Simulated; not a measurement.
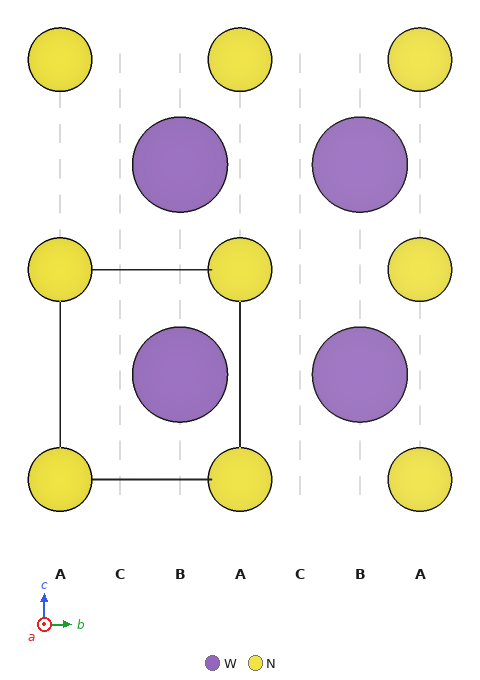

The picture looks along a close-packed row of the hexagonal mesh; c points upwards. The dashed lines mark the three columns A (0, 0), B (1/3, 2/3) and C (2/3, 1/3). The sequence starts with the first layer at or above the cell's origin.

WN: the end point of a relaxation with DFT PBEsol, scalar-relativistic, plane waves, PAW.

Give the sequence of layers in one repeat, with element and column.

Answer. N(A) – W(B) (two layers in 2.87 Å).

Heights of the layers:

| layer | atoms (column) | height (Å) | to next (Å) |
| --- | --- | --- | --- |
| 1 | N(A) | 0.00 | 1.44 |
| 2 | W(B) | 1.44 | 1.44 |

Timing: the PBEsol cell relaxation behind this (2 atoms in its input) took 77 s (wall time) on one thread (processor not recorded). The program was a development build.
